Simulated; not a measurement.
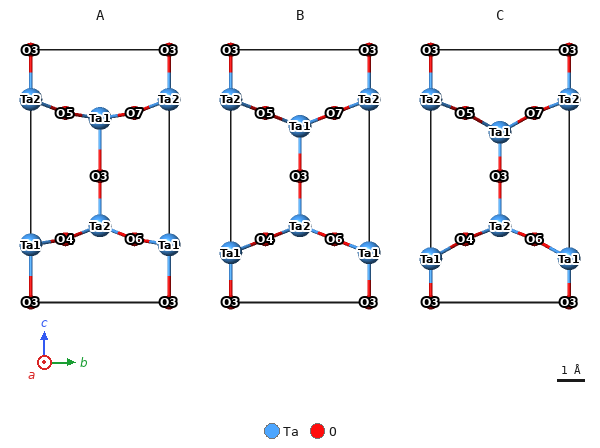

Frames of a one-coordinate scan of crystalline Ta₂O₅ (I4/mmm). A ball-and-stick model of the conventional cell (2 times the calculation's cell), seen along the a axis. Lengths and directions refer to the drawn axes.

The calculation used DFT PBEsol, scalar-relativistic, plane waves, PAW. (plane-wave cutoff 420 eV; k-point mesh 8 × 8 × 8; occupations gaussian; smearing width 0.05 eV; no spin polarisation). Energies (free energies at the smearing named) are counted from the relaxed crystal.

**Which coordinate changes from frame to frame?**

Ta1 (one in each cell of 7 atoms) is moved towards the nearest copy of atom 2 (Ta) at 3.769 Å, all else fixed. In the frames the displacement is −0.30 Å (A), 0.00 Å (B), 0.225 Å (C). Their energies are 1.13 eV/cell, 0.00 eV/cell, 1.38 eV/cell.

Time and hardware: 10 of the runs behind this (PBEsol single point; inputs of 7 atoms) took 3.8 to 20 s of wall time each (median 3.9 s), on 2 threads of AMD EPYC 9R45 (Zen 5) or Arm Neoverse N1. The hosts were shared, so the times are rough. The program was a development build.
